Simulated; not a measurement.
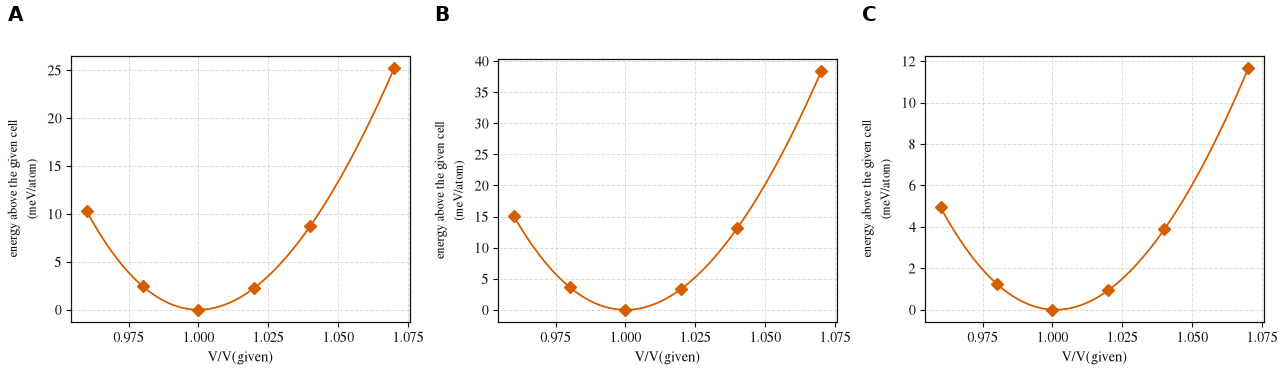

Each panel shows the energy above the given cell against V/V(given) for one of these solids: BiPd, F-43m (No. 216), 29.1 Å³/atom; LaH₃, I4/mmm (No. 139), 10.8 Å³/atom; ZrO₂, Fm-3m (No. 225), 11.0 Å³/atom.

How it was computed, with an electronic-structure code: plane-wave density functional theory, PAW datasets, Gaussian smearing 0.05 eV: equation of state, the given cell scaled in volume with shape and atoms relaxed at each volume (as far as symmetry leaves them free); third-order Birch-Murnaghan fit. Level: r2SCAN, no spin polarisation.

Q: Which panel belongs to which solid?

A: A is BiPd (energy above the given cell from 0.00 meV/atom to 25.22 meV/atom, V0 29.08 Å³/atom, B0 65.3 GPa); B is ZrO₂ (energy above the given cell from 0.00 meV/atom to 38.40 meV/atom, V0 10.99 Å³/atom, B0 257 GPa); C is LaH₃ (energy above the given cell from 0.00 meV/atom to 11.66 meV/atom, V0 10.81 Å³/atom, B0 81.1 GPa).

Timing: 18 of the runs behind this (inputs of 2 to 4 atoms) took 0.77 to 35 s of wall time each (median 5.8 s), on 2 to 4 threads of Arm Neoverse V2. The hosts were shared, and the program was a development build.
